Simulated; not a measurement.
# LiC: further runs on the relaxed cell

Aim: for LiC, relax it again with other functionals.

Computed with an electronic-structure code (DFT PBE, scalar-relativistic, plane waves, PAW, unless a step's input says otherwise).

2 further runs of the same task are left out: 2 set aside as unsound or not needed.

### 1 The system as given

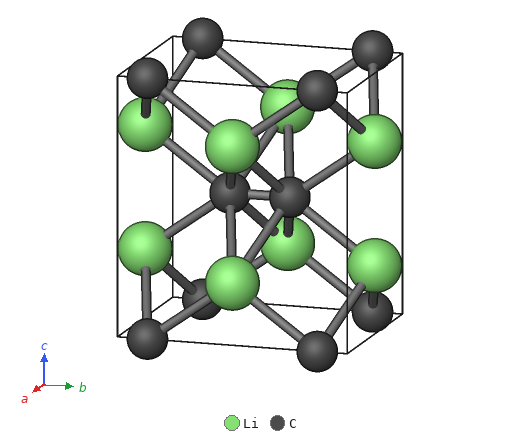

The starting structure, seen slightly off an axis (lithium green, carbon dark grey). Atoms on the faces are drawn again on the opposite ones. The cell drawn here is the conventional one.

Structure file:

```xyz
4
Lattice="-1.8143 2.4152 2.6848 1.8143 -2.4152 2.6848 1.8143 2.4152 -2.6848" Properties=species:S:1:pos:R:3 pbc="T T T"
Li    0.0000    2.4152    1.2782
Li    1.8143    0.0000    1.4066
C     0.0000    0.6289    0.0000
C     0.0000    4.2015    0.0000
```

It is the result of an earlier relaxation at this level (volume 11.76 Å³/atom; gap on the mesh: 3.31 eV).

### 2 The cell under LDA

input.yaml reads:

```yaml
crystal:
  lattice:
    - [-1.8143113561, 2.415191453, 2.6848474927]
    - [1.8143113561, -2.415191453, 2.6848474927]
    - [1.8143113561, 2.415191453, -2.6848474927]
  atoms:
    - { symbol: Li, position: [0.7380414737, 0.2380414737, 0.5] }
    - { symbol: Li, position: [0.2619585263, 0.7619585263, 0.5] }
    - { symbol: C, position: [0.1301989198, 0.0, 0.1301989198] }
    - { symbol: C, position: [0.8698010802, 0.0, 0.8698010802] }
basis:
  ecutwfc: 420
kpoints:
  mp_grid: { grid: [8, 8, 8] }
hamiltonian:
  xc: lda
scf:
  occupations: { method: gaussian, width: 0.02 }
output:
  forces: true
  stress: true
  eigenvalues: true
relax:
  adjacent_minimum: "off"
  f_tol: 0.005
  max_steps: 50
  cell: { stress_tol: 0.05 }
```

Run with:

```sh
$ dft run input.yaml --threads 1 --pin off --max-ram 2560MiB --backend cpu --events-out ev --progress --plain --runs-dir out
```

The log of the run:

```text
Warning: RAYON_NUM_THREADS=1 ignored (pool sized by the plan → 1); use --threads N
Engine: dft, x86_64-unknown-linux-gnu
Pseudopotentials: kind: paw
Pseudopotential: Li, paw, valence charge 3, recommended cutoff 420 eV (normal), Li.paw
Pseudopotential: C, paw, valence charge 4, recommended cutoff 420 eV (normal), C.paw
Functional definition: SPW92
  exchange = slater_x
  correlation = pw_c
Crystal: 4 atoms, lattice volume = 47.059 Å³
Basis set: ecut = 420 eV, 911 PW (Γ)
Bands: 11, of which v1, the nominal top of the filled ones, is band 7 counted from 1 (6 counted from 0)
Symmetry: 8 space group operations
Space group: Immm (ITA 71), of the structure as read, at distance tolerance 3.6e-5 Å
k-points: 95 of 512
Non-local potential: Li, projectors of the file, l = 0: 3, l = 1: 2, l = 2: 1
Non-local potential: C, projectors of the file, l = 0: 2, l = 1: 2, l = 2: 1
PAW form: soft (Blöchl's): semilocal exchange-correlation on the pseudo side does not see the compensation charge
PAW frozen core: C, regenerated for the run's functional, and the local potential with it (the file was generated under x = pbe(κ = 0.804, μ = 0.2195149727645171), c = pbe(β = 0.06672455060314922))
PAW one-centre angular grid: Li, 110 points (default); XC on 64 Gauss nodes
PAW one-centre angular grid: C, 110 points (default); XC on 64 Gauss nodes
Initial density: superposition of atomic densities (neutral atoms: chi_scale 0, normalization atom), corrected by the library's trained network
Initial wavefunctions: pseudopotential atomic-orbital guess
Functional: x = slater, c = lda
SCF iter   1: F=—  HF=-889.010839 eV  |F-HF|=—  |Δ(HF+E_count)|=         —  Δρ=7.23e-3  dr2=2.29e-2  ethr=1.77e-3  ⟨swp⟩=4.5  Hψ=5763  notcnv=0
preconditioner: auto → none  [insulator: Δε(μ)=3.137 eV  Ē_g=10.809 eV  σ=0.020 eV  W_gap=1.00  n_scr=12 (ndim 8)  ℏωp=17.1 eV  f_vac=0.013  D(μ)=0.00/eV (n_scr^D=0)  ε∞_Penn≈3.5]
SCF iter   2: F=—  HF=-888.996327 eV  |F-HF|=—  |Δ(HF+E_count)|=   1.45e-2  Δρ=2.96e-3  dr2=1.64e-3  ethr=1.63e-4  ⟨swp⟩=3.0  Hψ=2841  notcnv=0
SCF iter   3: F=—  HF=-888.994297 eV  |F-HF|=—  |Δ(HF+E_count)|=   2.03e-3  Δρ=8.40e-4  dr2=4.45e-4  ethr=1.17e-5  ⟨swp⟩=2.0  Hψ=2090  notcnv=0
SCF iter   4: F=—  HF=-888.994089 eV  |F-HF|=—  |Δ(HF+E_count)|=   2.07e-4  Δρ=1.40e-4  dr2=4.11e-6  ethr=3.18e-6  ⟨swp⟩=2.3  Hψ=1523  notcnv=0
SCF iter   5: F=—  HF=-888.994087 eV  |F-HF|=—  |Δ(HF+E_count)|=   2.72e-6  Δρ=1.33e-5  dr2=9.22e-8  ethr=2.94e-8  ⟨swp⟩=2.2  Hψ=1410  notcnv=0
SCF iter   6: F=-888.994087 eV  HF=-888.994087 eV  |F-HF|=1.14e-10  |Δ(HF+E_count)|=   3.54e-8  Δρ=1.65e-6  dr2=5.20e-10  ethr=6.59e-10  ⟨swp⟩=2.9  Hψ=3755  notcnv=0
SCF 1 converged in 6 iterations: F = -888.994087 eV  dr2 = 5.20e-10
relax step   1: F+E_penalty+E_count = -888.99408662 eV  Δ(F+E_penalty+E_count) = +0.000e0 eV  max|allowed force component| = 4.667e-1 eV/Å  Δτ_max = 0.0000 Å  P = -4.098 GPa  Ω = 47.059 Å³  (6 SCF iters, dr2 threshold 1.00e-7 eV, accepted)
Crystal: 4 atoms, lattice volume = 44.892 Å³
Basis set: ecut = 420 eV, 879 PW (Γ)
Initial density: handed on by an earlier stage of this run
Initial wavefunctions: those handed on with the density
iter 1 solved again at ethr=1.04e-4 eV; its pass at ethr=3.10e-3 eV (dr2=1.46e-2 eV) is discarded
SCF iter   1: F=—  HF=-889.039363 eV  |F-HF|=—  |Δ(HF+E_count)|=         —  Δρ=5.05e-3  dr2=1.44e-2  ethr=1.04e-4  ⟨swp⟩=1.0  Hψ=7191  notcnv=0
preconditioner: auto → none  [insulator: Δε(μ)=3.193 eV  Ē_g=11.118 eV  σ=0.020 eV  W_gap=1.00  n_scr=12 (ndim 8)  ℏωp=17.5 eV  f_vac=0.001  D(μ)=0.00/eV (n_scr^D=0)  ε∞_Penn≈3.5]
SCF iter   2: F=—  HF=-889.034399 eV  |F-HF|=—  |Δ(HF+E_count)|=   4.96e-3  Δρ=1.25e-3  dr2=6.58e-4  ethr=1.03e-4  ⟨swp⟩=2.1  Hψ=1742  notcnv=0
SCF iter   3: F=—  HF=-889.034220 eV  |F-HF|=—  |Δ(HF+E_count)|=   1.80e-4  Δρ=3.10e-4  dr2=2.80e-5  ethr=4.70e-6  ⟨swp⟩=2.1  Hψ=1517  notcnv=0
SCF iter   4: F=—  HF=-889.034217 eV  |F-HF|=—  |Δ(HF+E_count)|=   2.93e-6  Δρ=2.52e-5  dr2=2.49e-7  ethr=2.00e-7  ⟨swp⟩=2.2  Hψ=1476  notcnv=0
iter 5 did not close the SCF: its close was put off for the readings that it lacked (scf_convergence_deferred on its scf_iter line)
SCF iter   5: F=-889.034217 eV  HF=-889.034217 eV  |F-HF|=4.09e-9  |Δ(HF+E_count)|=   5.48e-8  Δρ=4.24e-6  dr2=6.96e-9  ethr=1.78e-9  ⟨swp⟩=2.1  Hψ=1460  notcnv=0
SCF iter   6: F=-889.034217 eV  HF=-889.034217 eV  |F-HF|=5.43e-11  |Δ(HF+E_count)|=   1.53e-9  Δρ=5.62e-7  dr2=8.95e-11  ethr=4.97e-11  ⟨swp⟩=1.9  Hψ=3295  notcnv=0
SCF 2 converged in 6 iterations: F = -889.034217 eV  dr2 = 8.95e-11
relax step   2: F+E_penalty+E_count = -889.03421665 eV  Δ(F+E_penalty+E_count) = -4.013e-2 eV  max|allowed force component| = 9.665e-2 eV/Å  Δτ_max = 0.0042 Å  P = -1.752 GPa  Ω = 44.892 Å³  energy of the carried Pulay correction = +3.787e-3 eV  (6 SCF iters, dr2 threshold 4.00e-7 eV, accepted)
Crystal: 4 atoms, lattice volume = 43.061 Å³
Basis set: ecut = 420 eV, 847 PW (Γ)
iter 1 solved again at ethr=6.80e-5 eV; its pass at ethr=3.10e-3 eV (dr2=9.52e-3 eV) is discarded
SCF iter   1: F=—  HF=-889.049543 eV  |F-HF|=—  |Δ(HF+E_count)|=         —  Δρ=4.07e-3  dr2=9.40e-3  ethr=6.80e-5  ⟨swp⟩=1.0  Hψ=7255  notcnv=0
preconditioner: auto → none  [insulator: Δε(μ)=3.110 eV  Ē_g=11.285 eV  σ=0.020 eV  W_gap=1.00  n_scr=12 (ndim 8)  ℏωp=17.9 eV  f_vac=0.000  D(μ)=0.00/eV (n_scr^D=0)  ε∞_Penn≈3.5]
SCF iter   2: F=—  HF=-889.046354 eV  |F-HF|=—  |Δ(HF+E_count)|=   3.19e-3  Δρ=9.94e-4  dr2=4.07e-4  ethr=6.71e-5  ⟨swp⟩=2.0  Hψ=1748  notcnv=0
SCF iter   3: F=—  HF=-889.046255 eV  |F-HF|=—  |Δ(HF+E_count)|=   9.92e-5  Δρ=2.76e-4  dr2=1.93e-5  ethr=2.91e-6  ⟨swp⟩=2.3  Hψ=1518  notcnv=0
SCF iter   4: F=—  HF=-889.046255 eV  |F-HF|=—  |Δ(HF+E_count)|=   7.29e-8  Δρ=1.71e-5  dr2=8.63e-8  ethr=1.38e-7  ⟨swp⟩=2.1  Hψ=1448  notcnv=0
iter 5 did not close the SCF: its close was put off for the readings that it lacked (scf_convergence_deferred on its scf_iter line)
SCF iter   5: F=-889.046255 eV  HF=-889.046255 eV  |F-HF|=1.05e-9  |Δ(HF+E_count)|=   4.59e-8  Δρ=2.71e-6  dr2=2.27e-9  ethr=6.16e-10  ⟨swp⟩=2.1  Hψ=1552  notcnv=0
SCF iter   6: F=-889.046255 eV  HF=-889.046255 eV  |F-HF|=1.47e-11  |Δ(HF+E_count)|=  3.83e-10  Δρ=1.94e-7  dr2=1.30e-11  ethr=1.62e-11  ⟨swp⟩=1.6  Hψ=3237  notcnv=0
the search or the solves at the SCF's close seem to have found levels that the self-consistency loop had missed (the run counts 1). By its estimate they hold under 1e-12 electrons; where the run keeps them, the occupations were computed again with them
SCF 3 converged in 6 iterations: F = -889.046255 eV  dr2 = 1.30e-11
relax step   3: F+E_penalty+E_count = -889.04625473 eV  Δ(F+E_penalty+E_count) = -1.204e-2 eV  max|allowed force component| = 7.052e-3 eV/Å  Δτ_max = 0.0036 Å  P = +0.199 GPa  Ω = 43.061 Å³  energy of the carried Pulay correction = +7.129e-3 eV  (6 SCF iters, dr2 threshold 4.00e-7 eV, accepted)
Crystal: 4 atoms, lattice volume = 43.269 Å³
iter 1 solved again at ethr=1.08e-6 eV; its pass at ethr=3.10e-3 eV (dr2=1.51e-4 eV) is discarded
SCF iter   1: F=—  HF=-889.046068 eV  |F-HF|=—  |Δ(HF+E_count)|=         —  Δρ=4.70e-4  dr2=1.37e-4  ethr=1.08e-6  ⟨swp⟩=2.8  Hψ=6927  notcnv=0
preconditioner: auto → none  [insulator: Δε(μ)=3.063 eV  Ē_g=11.217 eV  σ=0.020 eV  W_gap=1.00  n_scr=12 (ndim 8)  ℏωp=17.9 eV  f_vac=0.005  D(μ)=0.00/eV (n_scr^D=0)  ε∞_Penn≈3.5]
SCF iter   2: F=—  HF=-889.046022 eV  |F-HF|=—  |Δ(HF+E_count)|=   4.59e-5  Δρ=1.14e-4  dr2=5.15e-6  ethr=9.77e-7  ⟨swp⟩=2.0  Hψ=1388  notcnv=0
SCF iter   3: F=—  HF=-889.046021 eV  |F-HF|=—  |Δ(HF+E_count)|=   1.04e-6  Δρ=3.57e-5  dr2=2.67e-7  ethr=3.68e-8  ⟨swp⟩=2.2  Hψ=1451  notcnv=0
iter 4 did not close the SCF: its close was put off for the readings that it lacked (scf_convergence_deferred on its scf_iter line)
SCF iter   4: F=-889.046021 eV  HF=-889.046021 eV  |F-HF|=1.33e-10  |Δ(HF+E_count)|=   2.54e-8  Δρ=1.73e-6  dr2=8.78e-10  ethr=1.91e-9  ⟨swp⟩=2.1  Hψ=1474  notcnv=0
iter 5 did not close the SCF: its close was put off for the readings that it lacked (scf_convergence_deferred on its scf_iter line)
SCF iter   5: F=-889.046021 eV  HF=-889.046021 eV  |F-HF|=4.66e-12  |Δ(HF+E_count)|=  3.91e-10  Δρ=2.58e-7  dr2=1.94e-11  ethr=6.27e-12  ⟨swp⟩=2.4  Hψ=1680  notcnv=0
SCF iter   6: F=-889.046021 eV  HF=-889.046021 eV  |F-HF|=4.55e-13  |Δ(HF+E_count)|=  1.14e-12  Δρ=3.18e-8  dr2=3.96e-13  ethr=1.00e-12  ⟨swp⟩=1.1  Hψ=2488  notcnv=0
SCF 4 converged in 6 iterations: F = -889.046021 eV  dr2 = 3.96e-13
relax step   4: F+E_penalty+E_count = -889.04602093 eV  Δ(F+E_penalty+E_count) = +2.338e-4 eV  max|allowed force component| = 1.480e-3 eV/Å  Δτ_max = 0.0012 Å  P = -0.008 GPa  Ω = 43.269 Å³  energy of the carried Pulay correction = +6.742e-3 eV  (6 SCF iters, dr2 threshold 1.71e-7 eV, accepted)
Initial wavefunctions: pseudopotential atomic-orbital guess (no wavefunctions were taken with the density)
iter 1 solved again at ethr=2.05e-7 eV; its pass at ethr=3.10e-3 eV (dr2=2.87e-5 eV) is discarded
SCF iter   1: F=—  HF=-889.041324 eV  |F-HF|=—  |Δ(HF+E_count)|=         —  Δρ=2.89e-4  dr2=5.48e-6  ethr=2.05e-7  ⟨swp⟩=3.4  Hψ=8575  notcnv=0
preconditioner: auto → none  [insulator: Δε(μ)=3.068 eV  Ē_g=11.223 eV  σ=0.020 eV  W_gap=1.00  n_scr=12 (ndim 8)  ℏωp=17.9 eV  f_vac=0.004  D(μ)=0.00/eV (n_scr^D=0)  ε∞_Penn≈3.5]
SCF iter   2: F=—  HF=-889.041327 eV  |F-HF|=—  |Δ(HF+E_count)|=   3.02e-6  Δρ=1.40e-4  dr2=9.96e-7  ethr=3.91e-8  ⟨swp⟩=2.1  Hψ=1535  notcnv=0
SCF iter   3: F=—  HF=-889.041328 eV  |F-HF|=—  |Δ(HF+E_count)|=   9.60e-7  Δρ=1.98e-5  dr2=2.38e-8  ethr=7.11e-9  ⟨swp⟩=1.0  Hψ=1045  notcnv=0
SCF iter   4: F=—  HF=-889.041328 eV  |F-HF|=—  |Δ(HF+E_count)|=   2.13e-8  Δρ=1.03e-6  dr2=1.31e-10  ethr=1.70e-10  ⟨swp⟩=2.3  Hψ=1420  notcnv=0
iter 5 did not close the SCF: its close was put off for the readings that it lacked (scf_convergence_deferred on its scf_iter line)
SCF iter   5: F=-889.041328 eV  HF=-889.041328 eV  |F-HF|=1.02e-12  |Δ(HF+E_count)|=  5.12e-12  Δρ=7.10e-8  dr2=1.26e-12  ethr=1.00e-12  ⟨swp⟩=2.1  Hψ=1413  notcnv=0
SCF iter   6: F=-889.041328 eV  HF=-889.041328 eV  |F-HF|=2.27e-13  |Δ(HF+E_count)|=  1.14e-13  Δρ=1.05e-8  dr2=2.91e-14  ethr=1.00e-12  ⟨swp⟩=3.0  Hψ=3450  notcnv=0
SCF 5 converged in 6 iterations: F = -889.041328 eV  dr2 = 2.91e-14
relax step   5: F+E_penalty+E_count = -889.04132798 eV  Δ(F+E_penalty+E_count) = +4.693e-3 eV  max|allowed force component| = 3.564e-3 eV/Å  Δτ_max = 0.0000 Å  P = -0.167 GPa  Ω = 43.269 Å³  stress off target by 1.92e-1 GPa  SCF on the basis re-selected at this cell (its energy is not comparable with the rows above)  (6 SCF iters)
basis re-selected at this cell: Δ(F+E_penalty+E_count) = +4.693e-3 eV, ΔP = -0.159 GPa vs the last step (what re-selecting the basis moved, of the pressure what is left beyond the Pulay correction that the steps carried, after the strain that the cell walked since its last selection, with what the two solves' SCF thresholds leave and, on support functions, any second-order correction that the steps lacked; it is no measure of the basis error at this ecutwfc). The dense FFT grid was sized anew with the basis: this SCF ran on 27×27×27 points, the steps before it on 30×30×30, so part of this shift can come from that change (see relax.cell in the input reference). This SCF's stress stands 1.92e-1 GPa from its target on what of the cell is left free (relax.cell.stress_tol is 5.00e-2 GPa) and its largest allowed force component is 3.56e-3 eV/Å (relax.f_tol is 5.00e-3 eV/Å): not within both, so this SCF does not close the relaxation
Crystal: 4 atoms, lattice volume = 43.105 Å³
iter 1 solved again at ethr=5.39e-7 eV; its pass at ethr=3.10e-3 eV (dr2=7.54e-5 eV) is discarded
SCF iter   1: F=—  HF=-889.041747 eV  |F-HF|=—  |Δ(HF+E_count)|=         —  Δρ=3.48e-4  dr2=6.87e-5  ethr=5.39e-7  ⟨swp⟩=2.1  Hψ=6627  notcnv=0
preconditioner: auto → none  [insulator: Δε(μ)=3.064 eV  Ē_g=11.242 eV  σ=0.020 eV  W_gap=1.00  n_scr=12 (ndim 8)  ℏωp=17.9 eV  f_vac=0.004  D(μ)=0.00/eV (n_scr^D=0)  ε∞_Penn≈3.5]
SCF iter   2: F=—  HF=-889.041725 eV  |F-HF|=—  |Δ(HF+E_count)|=   2.26e-5  Δρ=9.13e-5  dr2=3.31e-6  ethr=4.91e-7  ⟨swp⟩=2.0  Hψ=1377  notcnv=0
SCF iter   3: F=—  HF=-889.041724 eV  |F-HF|=—  |Δ(HF+E_count)|=   7.77e-7  Δρ=2.58e-5  dr2=1.59e-7  ethr=2.37e-8  ⟨swp⟩=2.3  Hψ=1484  notcnv=0
iter 4 did not close the SCF: its close was put off for the readings that it lacked (scf_convergence_deferred on its scf_iter line)
SCF iter   4: F=-889.041724 eV  HF=-889.041724 eV  |F-HF|=3.05e-10  |Δ(HF+E_count)|=   2.68e-9  Δρ=1.56e-6  dr2=5.95e-10  ethr=1.14e-9  ⟨swp⟩=2.2  Hψ=1429  notcnv=0
iter 5 did not close the SCF: its close was put off for the readings that it lacked (scf_convergence_deferred on its scf_iter line)
SCF iter   5: F=-889.041724 eV  HF=-889.041724 eV  |F-HF|=5.91e-12  |Δ(HF+E_count)|=  5.97e-10  Δρ=2.37e-7  dr2=1.77e-11  ethr=4.25e-12  ⟨swp⟩=2.2  Hψ=1631  notcnv=0
SCF iter   6: F=-889.041724 eV  HF=-889.041724 eV  |F-HF|=0.00e0  |Δ(HF+E_count)|=  2.50e-12  Δρ=2.94e-8  dr2=2.27e-13  ethr=1.00e-12  ⟨swp⟩=1.1  Hψ=2483  notcnv=0
SCF 6 converged in 6 iterations: F = -889.041724 eV  dr2 = 2.27e-13
relax step   6: F+E_penalty+E_count = -889.04172373 eV  Δ(F+E_penalty+E_count) = -3.958e-4 eV  max|allowed force component| = 2.927e-3 eV/Å  Δτ_max = 0.0004 Å  P = +0.003 GPa  Ω = 43.105 Å³  energy of the carried Pulay correction = +3.044e-4 eV  (6 SCF iters, dr2 threshold 9.19e-8 eV, accepted)
iter 1 solved again at ethr=1.21e-7 eV; its pass at ethr=3.10e-3 eV (dr2=1.70e-5 eV) is discarded
SCF iter   1: F=—  HF=-889.041454 eV  |F-HF|=—  |Δ(HF+E_count)|=         —  Δρ=1.46e-5  dr2=1.53e-8  ethr=1.21e-7  ⟨swp⟩=3.9  Hψ=8884  notcnv=0
preconditioner: auto → none  [insulator: Δε(μ)=3.060 eV  Ē_g=11.239 eV  σ=0.020 eV  W_gap=1.00  n_scr=12 (ndim 8)  ℏωp=17.9 eV  f_vac=0.004  D(μ)=0.00/eV (n_scr^D=0)  ε∞_Penn≈3.5]
SCF iter   2: F=—  HF=-889.041454 eV  |F-HF|=—  |Δ(HF+E_count)|=   5.09e-7  Δρ=6.97e-6  dr2=2.56e-9  ethr=1.09e-10  ⟨swp⟩=2.6  Hψ=1542  notcnv=0
SCF iter   3: F=—  HF=-889.041454 eV  |F-HF|=—  |Δ(HF+E_count)|=   2.68e-9  Δρ=1.31e-6  dr2=1.07e-10  ethr=1.83e-11  ⟨swp⟩=1.1  Hψ=1060  notcnv=0
iter 4 did not close the SCF: its close was put off for the readings that it lacked (scf_convergence_deferred on its scf_iter line)
SCF iter   4: F=-889.041454 eV  HF=-889.041454 eV  |F-HF|=1.14e-13  |Δ(HF+E_count)|=  9.71e-11  Δρ=7.00e-8  dr2=6.76e-13  ethr=1.00e-12  ⟨swp⟩=2.4  Hψ=1518  notcnv=0
iter 5 did not close the SCF: its close was put off for the readings that it lacked (scf_convergence_deferred on its scf_iter line)
SCF iter   5: F=-889.041454 eV  HF=-889.041454 eV  |F-HF|=2.27e-13  |Δ(HF+E_count)|=  2.27e-13  Δρ=9.15e-9  dr2=1.03e-14  ethr=1.00e-12  ⟨swp⟩=1.0  Hψ=1045  notcnv=0
iter 6 did not close the SCF: its close was put off for the readings that it lacked (scf_convergence_deferred on its scf_iter line)
SCF iter   6: F=-889.041454 eV  HF=-889.041454 eV  |F-HF|=0.00e0  |Δ(HF+E_count)|=    0.00e0  Δρ=8.85e-10  dr2=1.75e-16  ethr=1.00e-12  ⟨swp⟩=1.0  Hψ=1045  notcnv=0
iter 7 did not close the SCF: its close was put off for the readings that it lacked (scf_convergence_deferred on its scf_iter line)
SCF iter   7: F=-889.041454 eV  HF=-889.041454 eV  |F-HF|=3.41e-13  |Δ(HF+E_count)|=  2.27e-13  Δρ=4.70e-10  dr2=7.71e-17  ethr=1.00e-12  ⟨swp⟩=1.0  Hψ=1045  notcnv=0
SCF iter   8: F=-889.041454 eV  HF=-889.041454 eV  |F-HF|=2.27e-13  |Δ(HF+E_count)|=  2.27e-13  Δρ=6.64e-11  dr2=1.20e-18  ethr=1.00e-12  ⟨swp⟩=1.9  Hψ=2699  notcnv=0
SCF 7 converged in 8 iterations: F = -889.041454 eV  dr2 = 1.20e-18
relax step   7: F+E_penalty+E_count = -889.04145442 eV  Δ(F+E_penalty+E_count) = +2.693e-4 eV  max|allowed force component| = 2.760e-3 eV/Å  Δτ_max = 0.0000 Å  P = -0.003 GPa  Ω = 43.105 Å³  stress off target by 5.62e-3 GPa  SCF on the basis re-selected at this cell (its energy is not comparable with the rows above)  (8 SCF iters)
basis re-selected at this cell: Δ(F+E_penalty+E_count) = +2.693e-4 eV, ΔP = -0.006 GPa vs the last step (what re-selecting the basis moved, of the pressure what is left beyond the Pulay correction that the steps carried, after the strain that the cell walked since its last selection, with what the two solves' SCF thresholds leave and, on support functions, any second-order correction that the steps lacked; it is no measure of the basis error at this ecutwfc). This SCF's stress stands 5.62e-3 GPa from its target on what of the cell is left free (relax.cell.stress_tol is 5.00e-2 GPa) and its largest allowed force component is 2.76e-3 eV/Å (relax.f_tol is 5.00e-3 eV/Å): within both
SCF converged after 8 iterations
Free energy (F): -889.041454 eV
Harris-Foulkes:  -889.041454 eV  (|F-HF|=2.27e-13)
Internal energy: -889.041454 eV  (E = F + TS)
E sigma→0 (E₀):  -889.041454 eV
Fermi energy:    2.851176 eV
--- Per-component energies (eV) ---
  E_band       = -186.885619
  E_kinetic    = 219.605205
  E_local      = -512.139709  (includes V_loc(G=0)·N_el)
  E_nonlocal   = -7.203066
  E_hartree    = 147.462411
  E_xc         = -115.591777
  E_vxc        = -144.885476  (∫ρ·V_xc dr)
  E_paw        = -219.981053  (= ΣΔE_a)
  E_vpaw       = -37.187422  (= ΣTr[D̂ρ^β])
  E_aug_tail   = 0.000028  (compensation charges beyond the density's cutoff)
  E_ewald      = -401.319158
  E_core_change = 0.125665  (= ΣΔE_core)
  E_smearing   = -0.000000  (= −TS)
  E_closure    = -0.000000  (closes the sum)
  Σ components = -889.041454   (vs F -889.041454, Δ=0.00e0)
--- Forces (eV/Å), atoms counted from 1 ---
  atom   1  Li     0.00000000     0.00000000     0.00100034
  atom   2  Li     0.00000000     0.00000000    -0.00100034
  atom   3  C      0.00000000    -0.00275975     0.00000000
  atom   4  C      0.00000000     0.00275975     0.00000000
  max |Σ_I F_I| component: 0.00e0 eV/Å
--- Stress (GPa, compression-positive) ---
       -0.005385       0.000000       0.000000
        0.000000       0.001539       0.000000
        0.000000       0.000000      -0.005615
  P = ⅓ Tr σ = -0.0032 GPa (-0.032 kbar)
--- Band table (eV; the first three rows and the last of 95) ---
  k-point 0: bands = ["-40.6171", "-40.5469", "-10.8613", "-0.6636", "-0.6215", "0.9496", "1.0759", "4.3810", "7.8585", "9.4180", "11.3903"]
  k-point 1: bands = ["-40.6149", "-40.5483", "-10.8083", "-1.2520", "-0.0447", "0.7094", "0.8526", "4.7628", "7.2855", "9.7344", "11.0469"]
  k-point 2: bands = ["-40.6094", "-40.5517", "-10.6751", "-1.6858", "-0.1273", "0.2443", "0.8418", "5.6226", "6.0408", "10.2818", "11.3677"]
  k-point 94: bands = ["-40.5907", "-40.5695", "-10.4779", "-2.7662", "-0.9522", "0.0985", "0.3827", "8.6093", "9.2228", "9.2277", "11.1725"]
--- Relaxed structure (5 steps of the walk, 5 accepted, 2 SCFs on fresh bases) ---
  F+E_penalty+E_count = -889.04145442 eV   max|allowed force component| = 2.760e-3 eV/Å   (the final SCF, on the basis selected at the relaxed cell)
  cell:  # Å, volume = 43.1047 Å³
    - [-1.7510343887169575, 2.370464008399924, 2.5961936701947157]
    - [1.7510343887169575, -2.370464008399924, 2.5961936701947157]
    - [1.7510343887169575, 2.370464008399924, -2.5961936701947157]
  atoms:
    - { symbol: Li, position: [0.7387524189095656, 0.23875241890956567, 0.49999999999999994] }
    - { symbol: Li, position: [0.26124758109043433, 0.7612475810904344, 0.5000000000000001] }
    - { symbol: C, position: [0.13170234976964637, 1.1357511435589434e-20, 0.13170234976964637] }
    - { symbol: C, position: [0.8682976502303537, 1.135751143557576e-20, 0.8682976502303537] }
```

Run time: 53 s. Hardware: 1 thread of Intel Xeon at 2.50GHz (Skylake/Cascade Lake), shared host; peak memory 0.37 GiB.

Step by step:

```
step  E - E(step 1) (eV/cell)  largest force component (eV/Å)  pressure (GPa)  volume (Å³)
   1                   0.0000                          0.4667           -4.10        47.06
   2                  -0.0401                          0.0966           -1.75        44.89
   3                  -0.0522                          0.0071            0.20        43.06
   4                  -0.0519                          0.0015           -0.01        43.27
   5                  -0.0472                          0.0036           -0.17        43.27
   6                  -0.0476                          0.0029            0.00        43.10
   7                  -0.0474                          0.0028            0.00        43.10
```

Step 1 is the start. Steps 5, 7 each repeat the geometry before them on a plane-wave basis chosen anew, so the energy can jump there without any move.

Lengths and angles in the start's conventional setting:

|  | before | after | change |
| --- | --- | --- | --- |
| a (Å) | 3.629 | 3.502 | -3.5 % |
| b (Å) | 4.830 | 4.741 | -1.9 % |
| c (Å) | 5.370 | 5.192 | -3.3 % |
| volume (Å³/atom) | 11.76 | 10.78 | -8.4 % |
| shortest distance (Å) | 1.258 | 1.249 | -0.7 % |
| space group (0.01 Å) | Immm | Immm | same |

Forces and stress were held to the start's 8 operations: a distortion of lower symmetry was not tested.

(Part 1 of 4 ends here.)
